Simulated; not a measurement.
## C: single-point calculation (part 2 of 2)

C (slab, 22 atoms in the cell); DFT PBEsol, scalar-relativistic, plane waves, PAW, no spin polarisation; cutoff 420 eV, 14×2×1 k-mesh, Gaussian smearing of 0.1 eV. The structure derives from a Materials Project entry. It belongs to a series of runs on one base structure; here: (2 0 1) slab cut from the bulk.

Geometry of the input (Å; fractional positions):
```
2.4588  0.0000  0.0000
-1.2294  17.1783  0.0000
0.0000  0.0000  26.2692
C  0.5026  0.0051  0.2855
C  0.0051  0.0102  0.3123
C  0.2564  0.5128  0.3257
C  0.7590  0.5179  0.3525
C  0.0102  0.0205  0.3659
C  0.5128  0.0256  0.3928
C  0.7641  0.5282  0.4062
C  0.2666  0.5333  0.4330
C  0.5179  0.0359  0.4464
C  0.0205  0.0410  0.4732
C  0.2718  0.5435  0.4866
C  0.7743  0.5487  0.5134
C  0.0256  0.0512  0.5268
C  0.5282  0.0563  0.5536
C  0.7795  0.5589  0.5670
C  0.2820  0.5640  0.5938
C  0.5333  0.0666  0.6072
C  0.0359  0.0717  0.6341
C  0.2871  0.5743  0.6475
C  0.7897  0.5794  0.6743
C  0.0410  0.0820  0.6877
C  0.5435  0.0871  0.7145
```

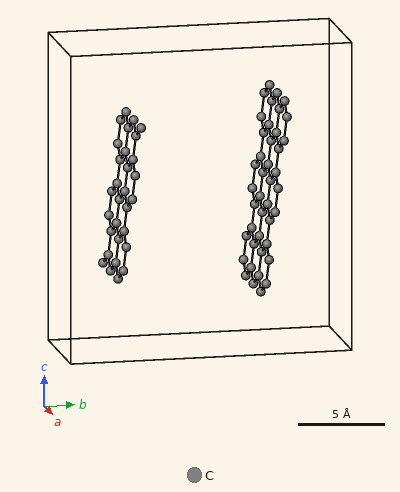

**Figure 1.** The input geometry (ball-and-stick view of the 3 repeat of the cell, with the vacuum cut short, seen slightly off an axis). An atom can appear more than once, as a periodic image.

Output, continued:
```
--- Per-component energies (eV) ---
  E_band       = -1053.095963
  E_kinetic    = 1971.754347
  E_local      = -34557.127570  (includes V_loc(G=0)·N_el)
  E_nonlocal   = 605.734682
  E_hartree    = 16181.277416
  E_xc         = -1036.844379
  E_vxc        = -1287.399346  (∫ρ·V_xc dr)
  E_paw        = -2097.264397  (= ΣΔE_a)
  E_vpaw       = -148.624827  (= ΣTr[D̂ρ^β])
  E_aug_tail   = 0.000171  (compensation charges beyond the density's cutoff)
  E_efield     = 0.000000  (sawtooth field / dipole correction)
  E_vefield    = 0.000000  (∫n·V_field dr)
  E_ewald      = 13519.050751
  E_core_change = 0.464211  (= ΣΔE_core)
  E_smearing   = -0.113294  (= −TS)
  E_closure    = -0.000000  (closes the sum)
  Σ components = -5413.068062   (vs F -5413.068062, Δ=0.00e0)
--- Forces (eV/Å), atoms counted from 1 ---
  atom   1  C     -0.00000100     0.22967230     1.86095969
  atom   2  C     -0.00000744    -0.34102474    -2.74829923
  atom   3  C     -0.00000528     0.23171453     1.89234429
  atom   4  C     -0.00000212    -0.34911104    -2.82286118
  atom   5  C     -0.00000943     0.12225713     0.97145190
  atom   6  C      0.00000719    -0.02583297    -0.20506535
  atom   7  C     -0.00000734     0.12968884     1.03221943
  atom   8  C      0.00000438    -0.03409091    -0.27089132
  atom   9  C     -0.00001147     0.01717534     0.13692543
  atom  10  C      0.00001008    -0.00817472    -0.06543455
  atom  11  C     -0.00000962     0.02646440     0.21123858
  atom  12  C      0.00000960    -0.02646487    -0.21123692
  atom  13  C     -0.00000983     0.00817578     0.06544551
  atom  14  C      0.00001103    -0.01717803    -0.13694563
  atom  15  C     -0.00000553     0.03408978     0.27089435
  atom  16  C      0.00000868    -0.12968622    -1.03221035
  atom  17  C     -0.00000678     0.02583437     0.20507657
  atom  18  C      0.00000886    -0.12225833    -0.97145476
  atom  19  C      0.00000331     0.34911153     2.82286733
  atom  20  C      0.00000424    -0.23171669    -1.89238283
  atom  21  C      0.00000019     0.34102226     2.74831228
  atom  22  C      0.00000600    -0.22966533    -1.86097987
  max |Σ_I F_I| component: 2.66e-5 eV/Å
--- Stress (GPa, compression-positive) ---
        0.047992      -0.000012       0.000007
       -0.000012       0.008552       0.009659
        0.000007       0.009660       0.058759
  P = ⅓ Tr σ = 0.0384 GPa (0.384 kbar)
--- Band table (eV; the first three rows and the last of 16) ---
  k-point 0: bands = ["-22.7970", "-22.6699", "-22.2831", "-21.9514", "-21.4796", "-20.8334", "-20.4078", "-19.3648", "-19.1014", "-17.8580", "-17.8567", "-15.4602", "-15.1162", "-13.5127", "-12.7423", "-11.3950", "-10.9032", "-10.7656", "-10.3092", "-10.1784", "-9.9513", "-9.6889", "-9.5636", "-9.4112", "-9.2507", "-9.1930", "-8.8792", "-8.7392", "-8.4585", "-8.2673", "-7.9136", "-7.7265", "-7.6021", "-7.3508", "-7.2988", "-7.0266", "-6.9515", "-6.8404", "-6.4778", "-6.4492", "-6.1172", "-6.0853", "-3.5376", "-3.5062", "-3.4621", "-3.4217", "-0.9857", "-0.7274", "0.1846", "0.6899", "0.8623", "0.8917", "0.9957", "1.3061", "1.6120", "1.6484", "1.7170", "2.2525", "2.3271", "2.3997", "2.5027", "2.5216", "2.6251", "2.8050", "2.9018", "2.9821"]
  k-point 1: bands = ["-22.7970", "-22.6699", "-22.2832", "-21.9514", "-21.4796", "-20.8334", "-20.4078", "-19.3648", "-19.1014", "-17.8579", "-17.8567", "-15.4602", "-15.1162", "-13.5127", "-12.7423", "-11.3950", "-10.9032", "-10.7656", "-10.3092", "-10.1784", "-9.9512", "-9.6889", "-9.5636", "-9.4111", "-9.2506", "-9.1931", "-8.8792", "-8.7392", "-8.4585", "-8.2673", "-7.9136", "-7.7264", "-7.6020", "-7.3507", "-7.2988", "-7.0266", "-6.9515", "-6.8404", "-6.4777", "-6.4492", "-6.1172", "-6.0853", "-3.5375", "-3.5061", "-3.4620", "-3.4216", "-0.9856", "-0.7273", "0.3341", "0.4142", "0.6893", "1.0048", "1.1884", "1.2880", "1.7518", "1.7877", "1.8234", "1.9816", "2.3806", "2.3849", "2.4665", "2.5463", "2.5732", "2.5916", "2.6710", "3.0549"]
  k-point 2: bands = ["-22.7063", "-22.5793", "-22.1930", "-21.8616", "-21.3904", "-20.7450", "-20.3203", "-19.2794", "-19.0168", "-17.7787", "-17.7777", "-15.3898", "-15.0477", "-13.4598", "-12.6976", "-11.3761", "-10.7945", "-10.6570", "-10.2015", "-10.1930", "-10.0819", "-9.9491", "-9.8441", "-9.5963", "-9.3051", "-9.2841", "-9.2724", "-8.8446", "-8.6337", "-8.2929", "-8.1625", "-7.9648", "-7.8505", "-7.5329", "-7.2874", "-7.1933", "-7.1435", "-6.9209", "-6.8433", "-6.8155", "-6.0074", "-5.9754", "-3.5063", "-3.4830", "-3.4565", "-3.4239", "-1.0141", "-0.7567", "0.3092", "0.6494", "0.9659", "1.0186", "1.1261", "1.2783", "1.7036", "1.7957", "1.8451", "2.3224", "2.4502", "2.5190", "2.6178", "2.6349", "2.6515", "2.9107", "3.0231", "3.0887"]
  k-point 15: bands = ["-18.5040", "-18.5009", "-18.3828", "-18.3828", "-18.0572", "-18.0509", "-17.7923", "-17.7922", "-17.6339", "-16.7001", "-16.3780", "-16.3780", "-16.0498", "-16.0457", "-15.1557", "-15.1556", "-14.9499", "-14.9341", "-14.0740", "-14.0355", "-14.0355", "-14.0217", "-11.7208", "-11.5708", "-11.4103", "-11.4103", "-10.6915", "-10.3919", "-10.2293", "-10.2292", "-10.0480", "-6.0720", "-6.0641", "-5.9720", "-5.9720", "-5.8753", "-5.7766", "-5.6947", "-5.6946", "-5.6940", "-3.8479", "-3.8377", "-3.8377", "-3.8345", "-2.7207", "-2.6950", "-2.6922", "-2.6922", "-1.4383", "-1.3486", "-1.2187", "-1.2185", "-0.8451", "-0.7882", "-0.6138", "-0.6138", "-0.5594", "4.5466", "4.8556", "4.9612", "4.9613", "5.8407", "6.2215", "6.2358", "6.5364", "6.5382"]
```

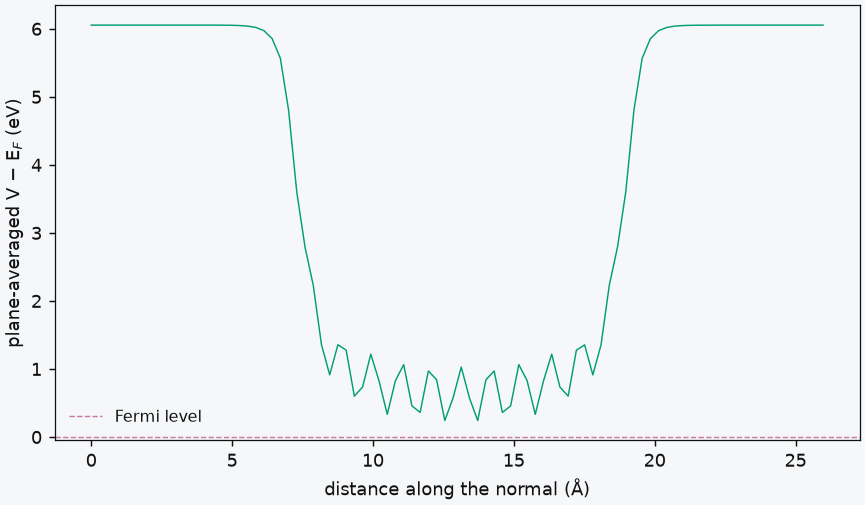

**Figure 2.** Plane average of the electrostatic potential energy of an electron across the cell, from the Fermi level. The vacuum level lies 6.05 eV above the Fermi level.

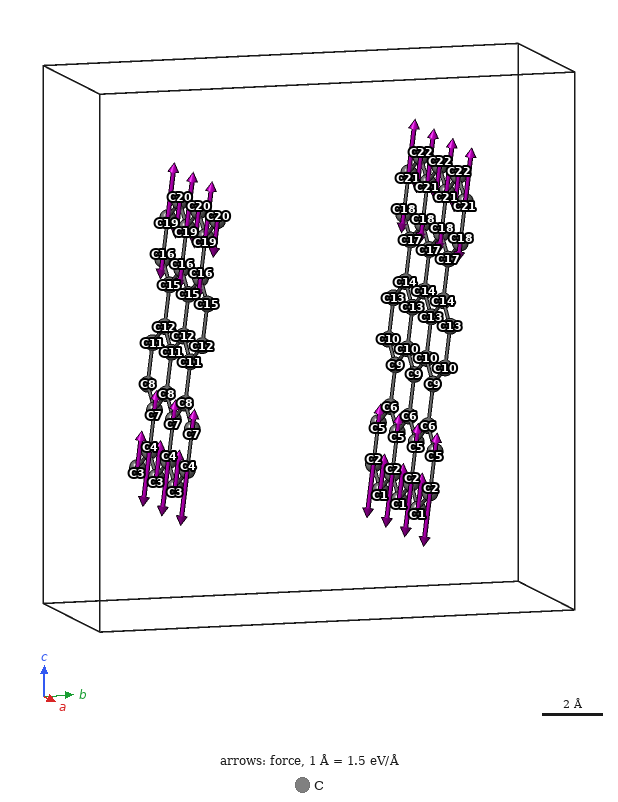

**Figure 3.** Forces on the atoms as pink arrows (ball-and-stick view of the 3 repeat of the cell, with the vacuum cut short, seen slightly off an axis; atoms are numbered from 1 in the order of the input); the smallest are left out. The largest act on C4, C19 (2.84 eV/Å); C2, C21 (2.77 eV/Å); C3, C20 (1.91 eV/Å); C1, C22 (1.88 eV/Å), among others. The geometry is not a stationary point of this energy.

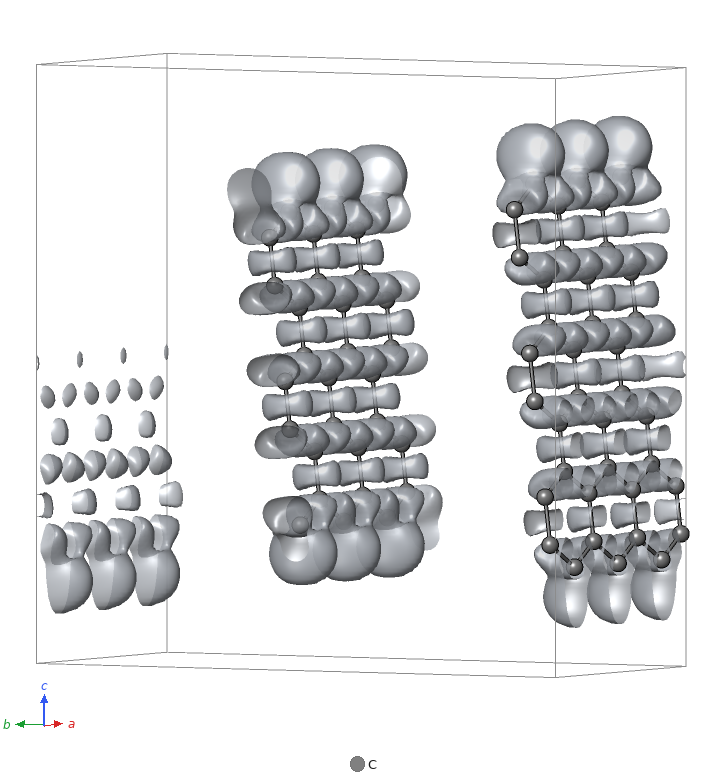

**Figure 4.** Isosurface of the ELF at 0.7 (grey), seen at an oblique angle. Only the valence region is drawn (cores and ρ < 0.01 e/Å³ removed). Sticks mark near contacts. The plotted fields are those of the smooth pseudo-waves, so they aren't physical inside the PAW spheres.

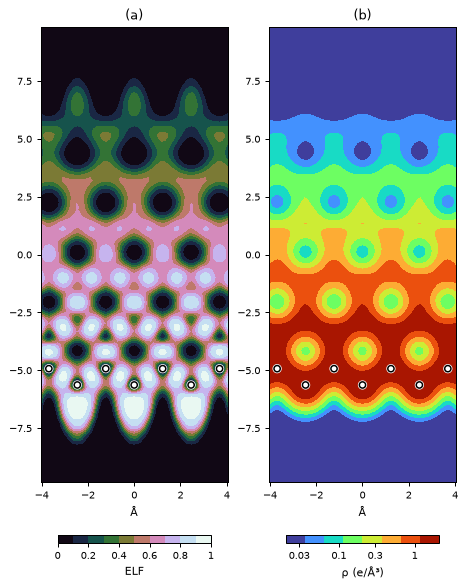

**Figure 5.** (a) ELF; (b) valence charge density (pseudo) on the (010) plane of the calculation cell, a cut from vacuum to vacuum. Circles mark the nuclei in the plane (C). Atoms in the plane: C. C–C (1.42 Å): the density is about 2 e/Å³ at the midpoint; the ELF peaks at about 0.95 between the atoms, which marks a shared electron pair. The density dies away to nearly zero in the vacuum.

Key numbers:

```csv
quantity,value
outcome,converged
electrons treated,88
free energy,−5413.0681 eV
"work function, top face",6.05 eV
"work function, bottom face",6.05 eV
Fermi energy,−3.526 eV
gap on the k-point mesh,none (metallic)
work function (upper face),6.05 eV
largest force (length of the vector),2.844 eV/Å
wall time,1.7 min (CPU time 3.4 min)
peak memory,1.7 GiB
```

Warnings of the run: the k-point mesh lowers the symmetry that the run can use; the exchange-correlation potential is rough where the density is thin.

Hardware: 2 threads of Intel Xeon Platinum 8488C (Sapphire Rapids). The host was shared, and the program was a development build.
